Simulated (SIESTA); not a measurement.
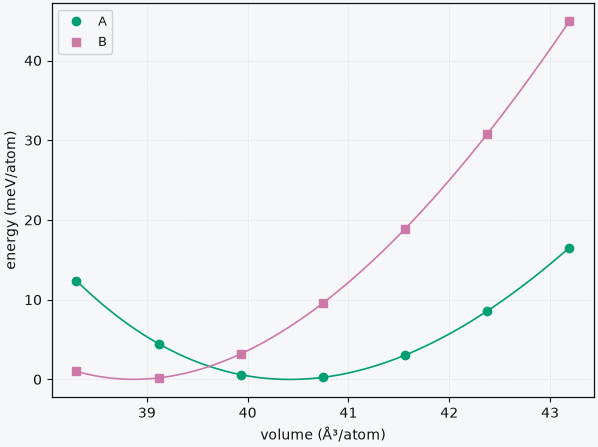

The figure compares two calculations of the energy against volume, each curve from its own zero. The first is for HgI₂, space group Cmc2_1 (No. 36).

The cell holds 6 atoms.

Calculation (SIESTA 5.4.2): DFT in numerical atomic orbitals with pseudopotentials, no spin polarisation; energies at scaled volumes of the given cell, shape and fractions fixed, counted from the fit's minimum, third-order Birch-Murnaghan fit. Level: PBEsol.

| setting | value |
| --- | --- |
| k mesh | 5×5×2 |
| occupations | Fermi–Dirac |
| smearing width | 0.05 eV |
| potentials | PseudoDojo 0.4 standard, converted to PSML, two zetas on semicore shells |
| program settings | basis DZP, mesh cutoff 800 Ry |

In the second, the level changes from PBEsol to LDA.

**Which of A and B is the second calculation, and what did the change do?**

B. The equilibrium volume falls from 40.42 to 38.87 Å³/atom (−3.8 %) and the bulk modulus rises from 32.0 to 37.3 GPa (+17 %).

For both, limits of the calculation: mulliken charges of long orbitals; short basis over semicore shells; spin-orbit coupling left out, heavy elements; valence orbitals made in semicore potential; the atomic fractions, and in a volume scan the shape, are frozen while scaling, which makes layered, chain and framework solids too stiff.

V0 and the bulk modulus come from third-order Birch–Murnaghan fits.

Wall times with 6 atoms in the input: PBEsol single point (7 runs), 36 to 37 s each; LDA single point (7 runs), 95 s to 1.8 min each; PBEsol equation of state, 4.2 min; LDA equation of state, 12 min. They ran on one thread of AMD EPYC 9R45 (Zen 5) or Intel Xeon at 2.5 GHz (Skylake/Cascade Lake). The times give a sense of scale, and aren't a controlled comparison. The hosts were shared with other jobs.
